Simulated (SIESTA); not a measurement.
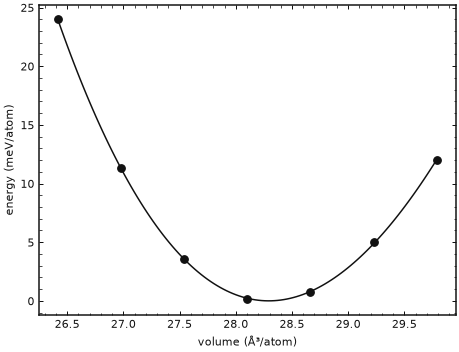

Plotted: energy against volume for CdSe, space group P6_3mc (No. 186).

The given structure:
```xyz
4
Lattice="4.3000 0.0000 0.0000 -2.1500 3.7239 0.0000 0.0000 0.0000 7.0200" Properties=species:S:1:pos:R:3 pbc="T T T"
Cd    2.1500    1.2413    3.5100
Cd    0.0000    2.4826    0.0000
Se    2.1500    1.2413    6.2127
Se    0.0000    2.4826    2.7027
```

Computed with SIESTA 5.4.2: DFT in numerical atomic orbitals with pseudopotentials, no spin polarisation; energies at scaled volumes of the given cell, shape and fractions fixed, counted from the fit's minimum, third-order Birch-Murnaghan fit. Level: PBEsol.

```csv
setting,value
k mesh,7×7×4
occupations,Fermi–Dirac
smearing width,0.05 eV
potentials,"PseudoDojo 0.4 standard, converted to PSML, two zetas on semicore shells"
program settings,"basis DZP, mesh cutoff 800 Ry"
```

This calculation gives: equilibrium volume 28.29 Å³/atom and bulk modulus 54.0 GPa.

Now the level changes from PBEsol to LDA. Predict the effect.

The equilibrium volume falls from 28.29 to 27.32 Å³/atom (−3.4 %) and the bulk modulus rises from 54.0 to 59.5 GPa (+10 %).

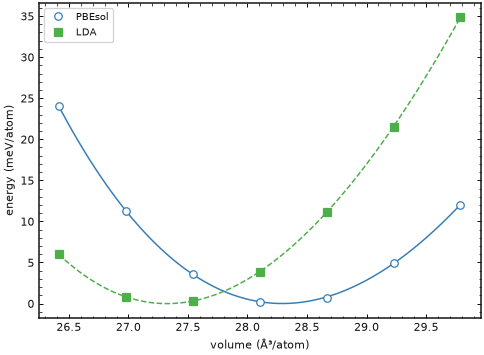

The two results together.

For both, limits of the calculation: mulliken charges of long orbitals; the atomic fractions, and in a volume scan the shape, are frozen while scaling, which makes layered, chain and framework solids too stiff.

V0 and the bulk modulus come from third-order Birch–Murnaghan fits.

Wall-clock times with 4 atoms in the input: LDA single point (7 runs), 54 to 73 s each; PBEsol single point (7 runs), 60 to 78 s each; LDA equation of state, 7.3 min; PBEsol equation of state, 8.1 min. They ran on one thread of Intel Xeon Platinum 8375C (Ice Lake) or Intel Xeon Platinum 8488C (Sapphire Rapids). This isn't a like-for-like benchmark. The hosts were shared, so the times are rough.
